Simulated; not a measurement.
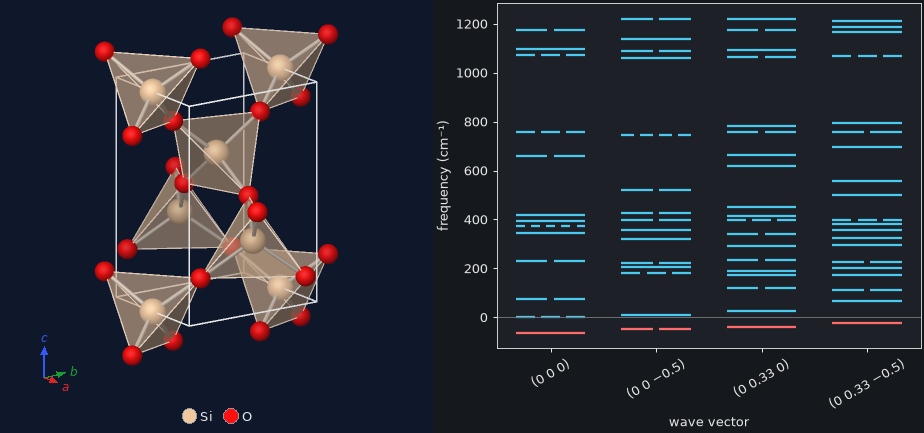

Figure. Phonon frequencies at several wave vectors (in fractions of the reciprocal vectors of the given cell) for SiO₂, space group P6_422 (No. 181). Imaginary frequencies are drawn as negative. The cell is drawn beside the plot.

Imaginary modes appear at (0 0 0), (0 0 −0.5), (0 0.33 0) and (0 0.33 −0.5), the softest at 62.8i cm⁻¹, so the structure is dynamically unstable. The highest mode among the wave vectors computed lies at 1221.3 cm⁻¹, at (0 0 −0.5) (at the zone centre itself the field of polar modes is left out).

Calculation: harmonic phonon frequencies at the irreducible points of a q mesh with atoms at rest in the given cell, q in fractions of the reciprocal cell vectors, no long-range term at q = 0, imaginary frequencies are negative, the first points where there are many; plane waves with PAW datasets. Level: PBEsol, no spin polarisation.

wave cutoff 420 eV; k mesh 6×6×4; occupations fixed; pressure 0 GPa; phonon method linear response; q mesh 3×3×2.

Structure:
```xyz
9
Lattice="5.0802 0.0000 0.0000 -2.5401 4.3996 0.0000 0.0000 0.0000 5.5584" Properties=species:S:1:pos:R:3 pbc="T T T"
Si   -1.2701    2.1998    1.8528
Si    1.2701    2.1998    3.7056
Si    2.5401    0.0000    0.0000
O     0.9570    3.4856    4.6320
O     2.5401    2.5716    2.7792
O     3.4971    0.9140    0.9264
O     1.5831    0.9140    4.6320
O     0.0000    1.8280    2.7792
O    -0.9570    3.4856    0.9264
```

Keep in mind: phonon interpolation lacks quadrupole term; vibrations at or below zero.

Input file:
```
crystal:
  lattice:
    - [5.0802226892, 0.0, 0.0]
    - [-2.5401113446, 4.3996019058, 0.0]
    - [0.0, 0.0, 5.5583698988]
  atoms:
    - { symbol: Si, position: [0.0, 0.5, 0.3333333333] }
    - { symbol: Si, position: [0.5, 0.5, 0.6666666667] }
    - { symbol: Si, position: [0.5, 0.0, 0.0] }
    - { symbol: O, position: [0.5845091951, 0.7922545976, 0.8333333333] }
    - { symbol: O, position: [0.7922545976, 0.5845091951, 0.5] }
    - { symbol: O, position: [0.7922545976, 0.2077454024, 0.1666666667] }
    - { symbol: O, position: [0.4154908049, 0.2077454024, 0.8333333333] }
    - { symbol: O, position: [0.2077454024, 0.4154908049, 0.5] }
    - { symbol: O, position: [0.2077454024, 0.7922545976, 0.1666666667] }
basis:
  ecutwfc: 420
kpoints:
  mp_grid: { grid: [6, 6, 4] }
hamiltonian:
  xc: pbesol
scf:
  occupations: { method: fixed }
output:
  eigenvalues: true
phonons:
  method: dfpt
  dielectric: true
  rigid_motions: translations
  eigenvectors: true
  qmesh: [3, 3, 2]
  temperatures: { t_max: 1000, t_step: 100 }
  qpath:
    path:
      - [[0.0, 0.0, 0.0], [0.5, 0.0, 0.0], [0.33333333, 0.33333333, 0.0], [0.0, 0.0, 0.0], [0.0, 0.0, 0.5], [0.5, 0.0, 0.5], [0.33333333, 0.33333333, 0.5], [0.0, 0.0, 0.5]]
      - [[0.5, 0.0, 0.5], [0.5, 0.0, 0.0]]
      - [[0.33333333, 0.33333333, 0.5], [0.33333333, 0.33333333, 0.0]]
    npoints: 8
```

Launched with:
```bash
dft run input.yaml --threads 4 --pin off --max-ram 12288MiB --backend cpu --events-out ev --progress --plain --runs-dir out
```

Timing: the PBEsol phonon run behind this needed 8.3 min of wall time on 4 threads of Arm Neoverse V2, with a peak memory of 1.5 GiB. The host was shared with other jobs. The program was a development build.
